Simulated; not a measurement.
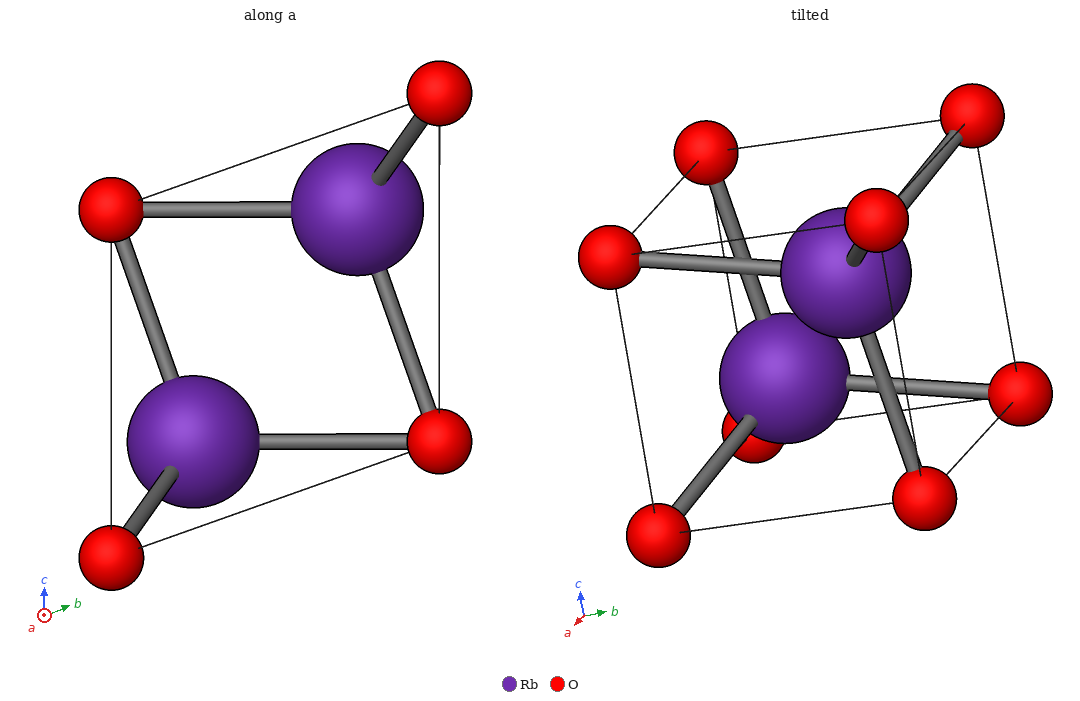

The figure gives a ball-and-stick picture of the atoms, viewed along the a axis and slightly off an axis. Atoms at the boundary of the simulation cell (the box) are drawn once for each face, edge or corner they touch.

The calculation's input:
```yaml
crystal:
  lattice:
    - [2.3825835518, 1.375585255, 3.9059830621]
    - [-2.3825835518, 1.375585255, 3.9059830621]
    - [0.0, -2.75117051, 3.9059830621]
  atoms:
    - { symbol: Rb, position: [0.2499497612, 0.2499497612, 0.2499497612] }
    - { symbol: Rb, position: [0.7500502388, 0.7500502388, 0.7500502388] }
    - { symbol: O, position: [0.0, 0.0, 0.0] }
  host: atoms
kpoints:
  mp_grid: { grid: [4, 4, 4] }
  band_path:
    path:
      - [0.0, 0.0, 0.0]
      - [0.5, 0.5, 0.5]
      - [0.7506490334, 0.2493509666, 0.5]
      - [0.5, -0.2493509666, 0.2493509666]
      - [0.5, 0.0, 0.0]
      - [0.3746754833, -0.3746754833, 0.0]
      - [0.6253245167, 0.0, 0.3746754833]
      - [0.5, 0.0, 0.5]
      - [0.0, 0.5, 0.5]
    npoints: 1
hamiltonian:
  xc:
    exchange: pbe
    correlation: pbe
    exx: { coeff: inverse_dielectric }
scf:
  occupations: { method: fixed }
  n_extra_bands: 4
output:
  forces: true
  stress: true
  eigenvalues: true
  write_density: true
  write_potential: true
  elf: true
  volumetric_format: npy
```
Run as:
```sh
dft run input.yaml --threads 2 --pin off --max-ram 2211MiB --backend cpu --events-out ev --progress --plain --runs-dir out
```

Method used: DFT, dielectric-dependent PBE0 (fraction 1/eps_inf of PBE), plane waves, PAW. It ran with E_cut = 420 eV, 4×4×4 k-points, no spin polarisation.

Question: Predict the gap.

Answer: An insulator at this level, with a gap of 3.69 eV, indirect; the smallest direct gap is 4.37 eV.

Question: What is the pressure at this volume?

Answer: The computed pressure is 0.1 GPa, close to zero.

The cell started as a structure listed in the Materials Project. Earlier steps of the study may have refined or changed the cell and positions. It was the input of a calculation with the program.

Time and hardware: the run behind this (3 atoms in its input) took 84 s of wall time on 2 threads of Arm Neoverse N1, with a peak memory of 0.96 GiB. The machine was shared, and the program was a development build.
